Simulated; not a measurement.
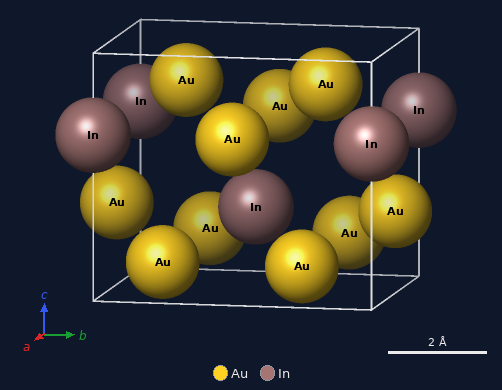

View slightly off an axis, drawn as a spheres-only model. The parallelepiped is the conventional unit cell.

Size of the cell: a = 4.73 Å, b = 5.84 Å, c = 5.15 Å, α = 90.00°, β = 90.00°, γ = 90.00°.

> What is the chemical formula?

InAu$_{3}$. The cell holds 2 In, 6 Au, counting shared atoms by their share.

> What space-group symmetry does the structure have?

Pmmn (No. 59), with Au on 2b, In on 2a and Au on 4e.

About the cell: it is a structure as deposited in the Crystallography Open Database, scaled to 98.7 % of the listed volume, and it is unrelaxed. It was run through an electronic-structure code as a DFT input.

At this level of theory the cell isn't at rest (compressed, at 5 GPa), so its distances can differ from those at equilibrium, the more so the softer the solid.

The run behind this (8 atoms in its input) took 3.9 min of wall time on one thread (processor not recorded). The program was a development build.
